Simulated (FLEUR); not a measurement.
# Energy of CuCl along an even scaling of the cell

System: CuCl (P6₃mc, 4 atoms in the cell).
Method: Kohn-Sham DFT of a periodic cell, PBEsol, all-electron, no spin polarisation (FLEUR MaX-R8.1 (later development tree)).

The 7 runs differ only in the geometry, by an even scaling of the cell at fixed fractional positions. The structure derives from an entry of the Crystallography Open Database.

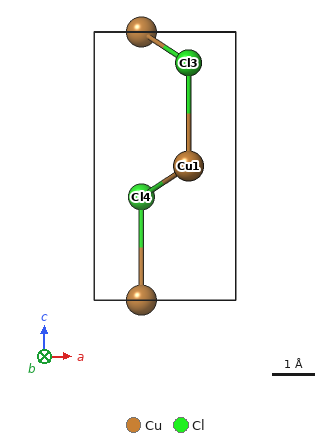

Figure 1. The structure of run 4 (ball-and-stick view of the cell of the calculation, along the b axis; atoms are numbered from 1 in the order of the input). An atom can appear more than once, as a periodic image.

**Input of run 4**
```
<?xml version="1.0" encoding="UTF-8" standalone="no"?>
<fleurInput fleurInputVersion="0.39">
   <comment>
      CuCl                                                                                                
   </comment>
   <calculationSetup>
      <cutoffs Kmax="5.19" Gmax="16.1" GmaxXC="16.1" numbands="0"/>
      <scfLoop itmax="60" minDistance="0.00001" maxIterBroyd="15" imix="Anderson" alpha="0.05" precondParam="0.0" spinf="2.0" sdNocoIR="T"/>
      <coreElectrons ctail="T" frcor="F" kcrel="0" coretail_lmax="0"/>
      <xcFunctional name="PBEs" relativisticCorrections="F"/>
      <magnetism jspins="1"/>
      <soc l_soc="F" theta="0.0" phi="0.0" spav="F"/>
      <expertModes spex="0" secvar="F"/>
      <geometryOptimization l_f="F" forcealpha="1.0" forcemix="BFGS" epsdisp="0.00001" epsforce="0.00001"/>
      <ldaU l_linMix="F" mixParam="0.05" spinf="1.0"/>
   </calculationSetup>
   <cell>
      <bzIntegration valenceElectrons="52.0" mode="hist" fermiSmearingEnergy="0.00183747">
         <kPointListSelection listName="default-1"/>
         <!-- k-points included here -->
         <xi:include xmlns:xi="http://www.w3.org/2001/XInclude" href="kpts.xml"> </xi:include>
      </bzIntegration>
      <!-- symmetry operations included here -->
      <xi:include xmlns:xi="http://www.w3.org/2001/XInclude" href="sym.xml"> </xi:include>
      <bulkLattice scale="1.0">
         <bravaisMatrix>
            <row-1>    7.3888291471859997     0.0000000000000000     0.0000000000000000</row-1>
            <row-2>   -3.6944145735929999     6.3989137456913605     0.0000000000000000</row-2>
            <row-3>    0.0000000000000000     0.0000000000000000    12.1320417199319994</row-3>
         </bravaisMatrix>
      </bulkLattice>
   </cell>
   <atomSpecies>
      <species name="Copper (Cu)" element="Cu" atomicNumber="29">
         <mtSphere radius="2.14" gridPoints="731" logIncrement="0.017"/>
         <atomicCutoffs lmax="9" lnonsphr="9"/>
         <electronConfig flipSpins="F">
            <coreConfig>(1s1/2) (2s1/2) (2p1/2) (2p3/2)</coreConfig>
            <valenceConfig>(3s1/2) (3p1/2) (3p3/2) (4s1/2) (3d3/2) (3d5/2)</valenceConfig>
            <stateOccupation state="(4s1/2)" spinUp="0.500000" spinDown="0.500000"/>
         </electronConfig>
         <energyParameters s="4" p="4" d="3" f="4"/>
         <lo type="SCLO" l="0" n="3" eDeriv="0"/>
         <lo type="SCLO" l="1" n="3" eDeriv="0"/>
         <lo type="SCLO" l="1" n="3" eDeriv="1"/>
         <lo type="SCLO" l="2" n="3" eDeriv="2"/>
         <lo type="SCLO" l="3" n="4" eDeriv="2"/>
      </species>
      <species name="Chlorine (Cl)" element="Cl" atomicNumber="17">
         <mtSphere radius="1.89" gridPoints="645" logIncrement="0.018"/>
         <atomicCutoffs lmax="8" lnonsphr="8"/>
         <electronConfig flipSpins="F">
            <coreConfig>(1s1/2) (2s1/2) (2p1/2) (2p3/2)</coreConfig>
            <valenceConfig>(3s1/2) (3p1/2) (3p3/2)</valenceConfig>
            <stateOccupation state="(3p1/2)" spinUp="0.833333" spinDown="0.833333"/>
            <stateOccupation state="(3p3/2)" spinUp="1.666667" spinDown="1.666667"/>
         </electronConfig>
         <energyParameters s="3" p="3" d="3" f="4"/>
         <lo type="SCLO" l="0" n="3" eDeriv="2"/>
         <lo type="SCLO" l="1" n="3" eDeriv="2"/>
         <lo type="SCLO" l="2" n="3" eDeriv="2"/>
         <lo type="SCLO" l="3" n="4" eDeriv="2"/>
      </species>
   </atomSpecies>
   <atomGroups>
      <atomGroup species="Copper (Cu)">
         <relPos label="                   1">-1.000/3.000 1.000/3.000 1.000/2.000</relPos>
         <relPos label="                   2">1.000/3.000 -1.000/3.000 .0000000000</relPos>
         <force calculate="T" relaxXYZ="TTT"/>
      </atomGroup>
      <atomGroup species="Chlorine (Cl)">
         <relPos label="                   3">-1.000/3.000 1.000/3.000 -.1150000000</relPos>
         <relPos label="                   4">1.000/3.000 -1.000/3.000 .3850000000</relPos>
         <force calculate="T" relaxXYZ="TTT"/>
      </atomGroup>
   </atomGroups>
   <output dos="F" band="F" slice="F">
      <checks vchk="F" cdinf="F"/>
      <bandDOS minEnergy="-.5*Htr" maxEnergy="0.5*Htr" sigma="0.015" storeEVData="T"/>
      <vacuumDOS vacdos="F" integ="F" star="F" nstars="0" locx1="0.0" locy1="0.0" locx2="0.0" locy2="0.0" nstm="0" tworkf="0.0"/>
      <unfoldingBand unfoldBand="F" supercellX="1" supercellY="1" supercellZ="1"/>
      <plotting iplot="0" polar="F">
         <plot TwoD="T" vec1="  1.0  0.0  0.0" vec2="  0.0  1.0  0.0" vec3="  0.0  0.0  1.0" zero="  0.0  0.0  0.0" file="plot"/>
      </plotting>
      <chargeDensitySlicing numkpt="0" minEigenval="0.0" maxEigenval="0.0" nnne="0" pallst="F"/>
      <specialOutput eonly="F"/>
      <moessbauerParams electricFieldGradient="T" isomerShift="T" coreHyperfine="T" valenceHyperfine="T"/>
      <magneticCircularDichroism mcd="F" energyLo="-10.0" energyUp="0.0"/>
   </output>
  <!-- We include the file relax.xml here to enable relaxations (see documentation) -->
  <xi:include xmlns:xi="http://www.w3.org/2001/XInclude" href="relax.xml"> <xi:fallback/> </xi:include>
</fleurInput>
```

Command:
```bash
inpgen -f crystal.txt -profile fastHighL; mpirun -n 4 fleur_MPI -pe_per_kpt 1
```

Run 5 has the same physical settings and fractional positions; its lattice vectors (Å) are:
```
   3.935895    0.000000    0.000000
  -1.967947    3.408585    0.000000
   0.000000    0.000000    6.462518
```

**Results, with one run withheld**

```csv
run,volume per atom (Å³),"free energy per atom, from the lowest run given (meV)",gap on the mesh (eV)
1,19.975,0.00,0.44
2,20.400,10.96,0.40
3,20.825,23.98,0.37
4,21.250,38.77,0.34
5,21.675,?,?
6,22.100,72.75,0.29
7,22.525,91.53,0.27
```

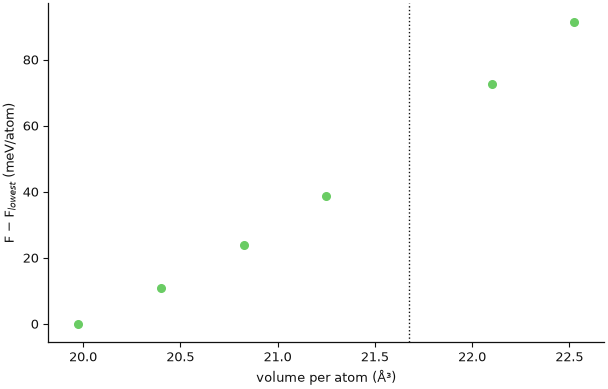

Figure 2. Free energy per atom of the runs given; the dotted line marks run 5.

Estimate the energy of run 5 from the others.

A cubic polynomial in V^(−2/3) (the Birch–Murnaghan form), fitted to the 6 runs given, misses them by under 0.01 meV per atom. With x = V^(−2/3) − 0.13077 Å⁻², it reads F = 35.018 − 8686.2 x + 3.4169e+05 x² + 1.5938e+06 x³ (meV per atom). At run 5 it gives 55.10 meV per atom, and the run itself gives 55.10. The fit has no minimum inside this range. The gap on the mesh goes, without turning, from 0.44 eV in run 1 to 0.27 eV in run 7; run 5 has 0.31 eV. These are gaps of this functional on this mesh, which can miss the band edges; they aren't the measured gap.

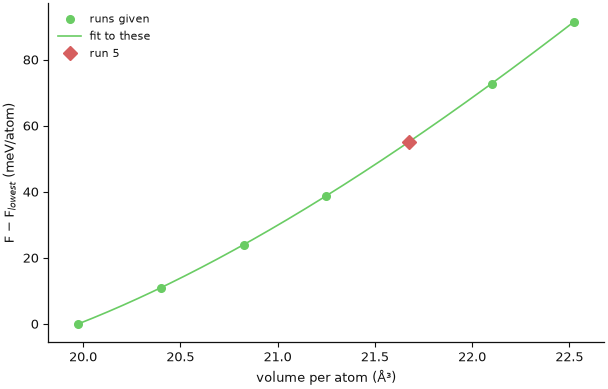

Figure 3. The fit and the withheld run.

**Output (run 5)**
```
Welcome to FLEUR        (www.flapw.de)
      MaX-Release 8.1          (www.max-centre.eu)

 ========== k-point set info ==========
 Selected k-point list: default-1
 k-point list type: mesh
 8 x 8 x 4
 Number of k points: 30

 ------------Calculation Setup---------------------------
 Number of MPI-tasks      :            4
 Number of PE/node        :            4
 Number of OMP-threads    :            1
 Using exactly            1  PE per kpt
 k-points in parallel     :            4
 pe's per k-point         :            1
 No of k-point loops      :            7
 Info/Warning             : your k-point parallelism is not fully load-balanced
 Using exactly            1  PE per kpt
 Using exactly            1  PE per kpt
 Using exactly            1  PE per kpt
 Eigenvalue solver        :       lapack
 Number of basis functions:         1536
 Approximate size of matrices (H+S) per k-point:         0.070 GB
 --------------------------------------------------------

 Iteration:     1   Distance:       8.09313963 me/bohr^3

 Iteration:     2   Distance:       5.91196916 me/bohr^3

 Iteration:     3   Distance:       3.24500032 me/bohr^3

 Iteration:     4   Distance:       3.36519525 me/bohr^3

 Iteration:     5   Distance:       1.31592149 me/bohr^3

 Iteration:     6   Distance:       0.39603726 me/bohr^3

 Iteration:     7   Distance:       0.51844838 me/bohr^3

 Iteration:     8   Distance:       0.04801547 me/bohr^3

 Iteration:     9   Distance:       0.04433393 me/bohr^3

 Iteration:    10   Distance:       0.00488585 me/bohr^3

 Iteration:    11   Distance:       0.00637596 me/bohr^3

 Iteration:    12   Distance:       0.00240355 me/bohr^3

 Iteration:    13   Distance:       0.00021410 me/bohr^3

 Iteration:    14   Distance:       0.00016892 me/bohr^3

 Iteration:    15   Distance:       0.00004738 me/bohr^3

 Iteration:    16   Distance:       0.00003974 me/bohr^3

 Iteration:    17   Distance:       0.00002462 me/bohr^3

 Iteration:    18   Distance:       0.00000696 me/bohr^3

 ********************************************************************
 Run finished successfully
 Stop message:
   all done
 ********************************************************************
```

Wall times with 4 atoms in the input: PBEsol single point, 3.3 min; PBEsol equation of state (6 runs), 2.8 to 4 min each. They ran on 4 MPI ranks of Intel Xeon 6975P-C (Granite Rapids). This isn't a like-for-like benchmark. The hosts were shared, so the times are rough.
